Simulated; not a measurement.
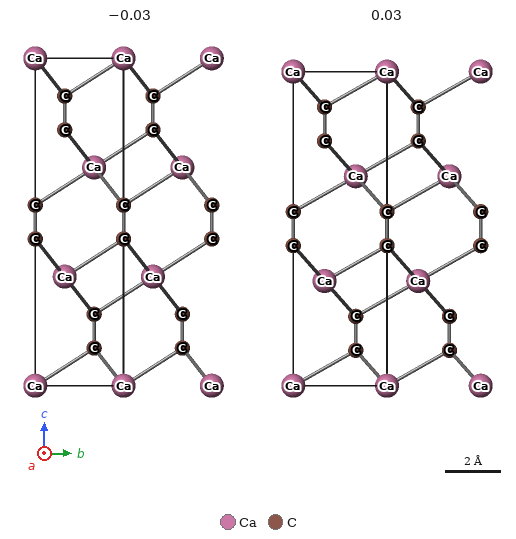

Solid CaC2 (set up in R-3m), under biaxial strain in the a–b plane (c and atoms relaxed), with energies (extrapolated to zero smearing) counted from the relaxed crystal, which is the row at zero. The picture shows the first and the last member. The picture is a ball-and-stick view of the cell of the calculation, repeated 1 × 2 × 1 with one cell outlined, seen along the a axis.

Computed with an electronic-structure code: DFT r2SCAN, scalar-relativistic, plane waves, PAW. Set-up: plane-wave cutoff 500 eV; k-point mesh 9 × 9 × 2; occupations gaussian; smearing width 0.02 eV; no spin polarisation; force threshold 0.008 eV/Å.

| strain | energy (meV/atom) | a (Å) | c (Å) | band gap (eV) |
| --- | --- | --- | --- | --- |
| −0.03 | 11.12 | 3.746 | 12.031 | 3.06 |
| −0.015 | ? | ? | ? | ? |
| 0.0 | 0.00 | 3.861 | 11.782 | 3.10 |
| 0.015 | 2.52 | 3.919 | 11.664 | 3.11 |
| 0.03 | 9.89 | 3.977 | 11.545 | 3.12 |

One row is withheld. What does the calculation give there?

A parabola through three neighbouring rows (−0.03, 0.0, 0.015) gives, with Lagrange weights, (0.3333)(11.12) + (1.0000)(0.00) + (−0.3333)(2.52) = 2.87 meV/atom. The calculation gives 2.73 meV/atom (a = 3.804 Å, c = 11.907 Å). The estimate is 0.14 meV/atom too high. For the gap a parabola through the rows −0.03, 0.0, 0.015 gives 3.08 eV, and the calculation 3.08 eV (semilocal gaps, lower than measured ones as a rule). From the first member to the last: C–Ca 2.567 → 2.639 Å, C–C 1.243 → 1.248 Å.

The whole series:

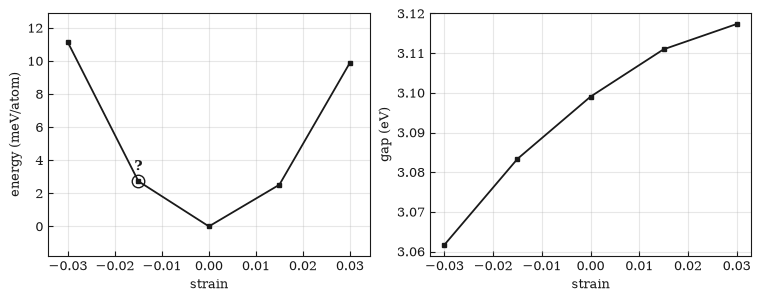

Wall-clock times with 9 atoms in the input, where recorded: r2SCAN single point, 13 s; r2SCAN cell relaxation (4 runs), 2.3 to 2.8 min each. They ran on one thread (processor not recorded). Launch command of the longest: `dft run input.yaml --threads 1 --pin off --max-ram 1331MiB --backend cpu --events-out ev --progress --plain --runs-dir out`. The times give a sense of scale, and aren't a controlled comparison. The program was a development build.
